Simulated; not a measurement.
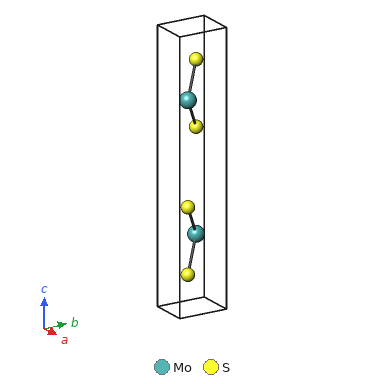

System: MoS₂, space group P6_3/mmc (No. 194). The picture shows the conventional cell.

The given structure:
```cif
data_structure
_symmetry_space_group_name_H-M 'P 1'
_symmetry_Int_Tables_number 1
_cell_length_a 3.1846
_cell_length_b 3.1846
_cell_length_c 12.9639
_cell_angle_alpha 90.000
_cell_angle_beta 90.000
_cell_angle_gamma 120.000
_cell_volume 113.86
loop_
_atom_site_label
_atom_site_type_symbol
_atom_site_fract_x
_atom_site_fract_y
_atom_site_fract_z
_atom_site_occupancy
Mo1 Mo 0.33333 0.66667 0.25000 1
Mo2 Mo 0.66667 0.33333 0.75000 1
S1 S 0.33333 0.66667 0.63025 1
S2 S 0.66667 0.33333 0.13025 1
S3 S 0.33333 0.66667 0.86975 1
S4 S 0.66667 0.33333 0.36975 1
```

Input of one of the runs behind the figure:
```
crystal:
  lattice:
    - [3.2056835142, 0.0, 0.0]
    - [-1.6028417571, 2.7762033598, 0.0]
    - [0.0, 0.0, 13.0497978933]
  atoms:
    - { symbol: Mo, position: [0.3333333333, 0.6666666667, 0.25], spin: 0.05 }
    - { symbol: Mo, position: [0.6666666667, 0.3333333333, 0.75], spin: 0.05 }
    - { symbol: S, position: [0.3333333333, 0.6666666667, 0.6302475851] }
    - { symbol: S, position: [0.6666666667, 0.3333333333, 0.1302475851] }
    - { symbol: S, position: [0.3333333333, 0.6666666667, 0.8697524149] }
    - { symbol: S, position: [0.6666666667, 0.3333333333, 0.3697524149] }
basis:
  ecutwfc: 500
  ecutrho_ratio: 4
kpoints:
  mp_grid: { grid: [8, 8, 2] }
hamiltonian:
  xc: r2scan
scf:
  occupations: { method: gaussian, width: 0.05 }
output:
  forces: true
  stress: true
  eigenvalues: true
  populations: true
magnetization:
  spin_polarized: true
relax:
  f_tol: 0.01
  max_steps: 40
  cell: { stress_tol: 0.1, fix: [volume] }
```

Command:
```bash
dft run input.yaml --threads 4 --pin off --max-ram 7168MiB --backend cpu --events-out ev --progress --plain --runs-dir out
```

Calculation: plane-wave density functional theory, PAW datasets, Gaussian smearing 0.05 eV: equation of state, the given cell scaled in volume with shape and atoms relaxed at each volume (as far as symmetry leaves them free). Level: r2SCAN, collinear spin. The state reached is without moments.

| setting | value |
| --- | --- |
| PAW set | soft_2 |
| wave cutoff | 500 eV |
| k mesh | 8×8×2 |

V(given) is 18.98 Å³/atom.

Describe the result: the energy above the given cell against V/V(given). The V/V(given) takes the values 0.96, 0.98, 1.00, 1.02, 1.04, 1.07.

The energy above the given cell is 2.54 meV/atom at V/V(given) 0.96 and 3.00 meV/atom at 1.07; the lowest computed point is at V/V(given) 1.00 (0.00 meV/atom), and no other minimum shows among the points.

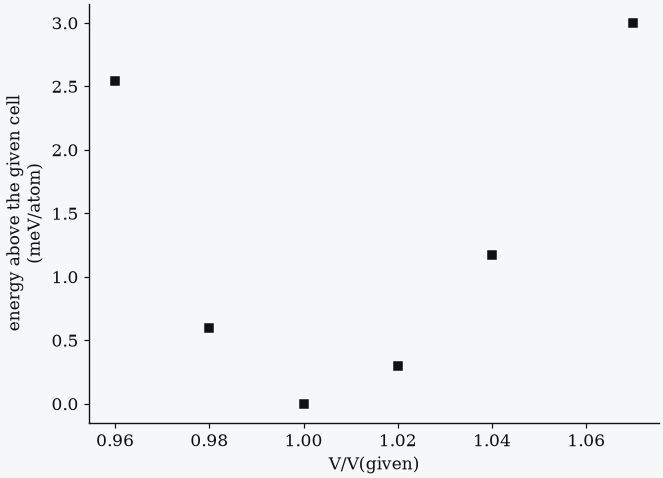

Caveats: no dispersion term, layers or molecules are underbound; no fit given, since scatter or the place of the minimum failed its tests; not tested for a lower state; in some of the runs the starting moments died away.

Time and hardware: 6 of the runs behind this (inputs of 6 atoms) needed 26 to 42 s of wall time each (median 38 s), on 4 threads of Arm Neoverse V1. The hosts were shared, and the program was a development build.
